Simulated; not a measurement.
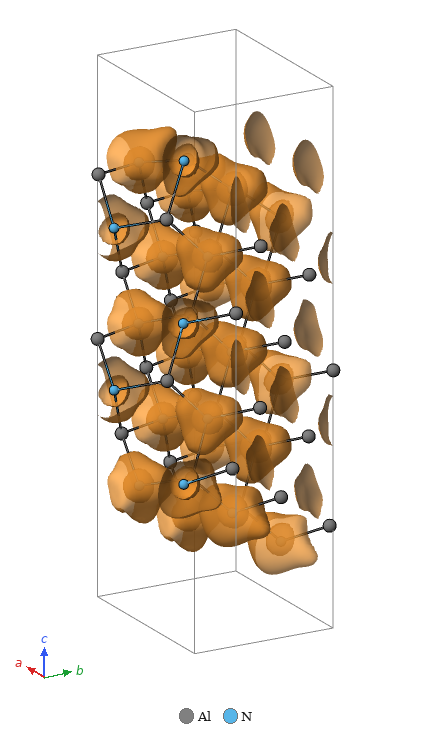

Figure. AlN (slab). Isosurface of the electron localisation function at 0.75 (orange), seen at an oblique angle. Core shells and regions of very low density are left out. Sticks mark near contacts.

Level of theory: DFT PBEsol, scalar-relativistic, plane waves, PAW.

In a PAW calculation such maps are meaningful between the atoms, not at the nuclei.

The calculation's input:

```
crystal:
  lattice:
    - [3.113812663, 0.0, 0.0]
    - [0.0, 4.9833864622, 0.0]
    - [0.0, 0.0, 26.6854437649]
  atoms:
    - { symbol: Al, position: [0.0, 0.0009968572, 0.2810520996] }
    - { symbol: "N", position: [0.0, 0.6190031428, 0.2810520996] }
    - { symbol: Al, position: [0.5, 0.5009968572, 0.314736392] }
    - { symbol: "N", position: [0.5, 0.1190031428, 0.314736392] }
    - { symbol: Al, position: [0.5, 0.0009968572, 0.3821049767] }
    - { symbol: "N", position: [0.5, 0.6190031428, 0.3821049767] }
    - { symbol: Al, position: [0.0, 0.5009968572, 0.4157892691] }
    - { symbol: "N", position: [0.0, 0.1190031428, 0.4157892691] }
    - { symbol: Al, position: [0.0, 0.0009968572, 0.4831578538] }
    - { symbol: "N", position: [0.0, 0.6190031428, 0.4831578538] }
    - { symbol: Al, position: [0.5, 0.5009968572, 0.5168421462] }
    - { symbol: "N", position: [0.5, 0.1190031428, 0.5168421462] }
    - { symbol: Al, position: [0.5, 0.0009968572, 0.5842107309] }
    - { symbol: "N", position: [0.5, 0.6190031428, 0.5842107309] }
    - { symbol: Al, position: [0.0, 0.5009968572, 0.6178950233] }
    - { symbol: "N", position: [0.0, 0.1190031428, 0.6178950233] }
    - { symbol: Al, position: [0.0, 0.0009968572, 0.685263608] }
    - { symbol: "N", position: [0.0, 0.6190031428, 0.685263608] }
    - { symbol: Al, position: [0.5, 0.5009968572, 0.7189479004] }
    - { symbol: "N", position: [0.5, 0.1190031428, 0.7189479004] }
basis:
  ecutwfc: 420
kpoints:
  mp_grid: { grid: [9, 6, 1] }
hamiltonian:
  xc: pbesol
scf:
  occupations: { method: gaussian, width: 0.05 }
output:
  forces: true
  eigenvalues: true
  write_density: true
  write_potential: true
  elf: true
  volumetric_format: npy
relax:
  adjacent_minimum: "off"
  f_tol: 0.02
  max_steps: 60
efield:
  axis: 3
  dipole_correction: true
```

Command:

```sh
dft run input.yaml --threads 2 --pin off --max-ram 5120MiB --backend cpu --events-out ev --progress --plain --runs-dir out
```

The fields are those of the relaxed geometry.

Q: Where are the electrons localised?

A: At this value the surface marks out ten regions on N in which the atom's valence shell and bonds are merged, counted in one cell of 20 atoms. Counts are for one cell; the picture repeats the cell along the surface.

Values along some short contacts:
Al–N (1.77 Å): the ELF peaks at about 0.85 in the valence shell of N, 0.8 Å from its nucleus, and is about 0.85 at the midpoint. Al–N (1.83 Å): the ELF peaks at about 0.90 in the valence shell of N, 0.8 Å from its nucleus, and is about 0.85 at the midpoint.

Cost: the PBEsol relaxation behind this (20 atoms in its input) took 2 min on 2 threads of Intel Xeon 6975P-C (Granite Rapids). The host was shared, so the time is rough. The program was a development build.
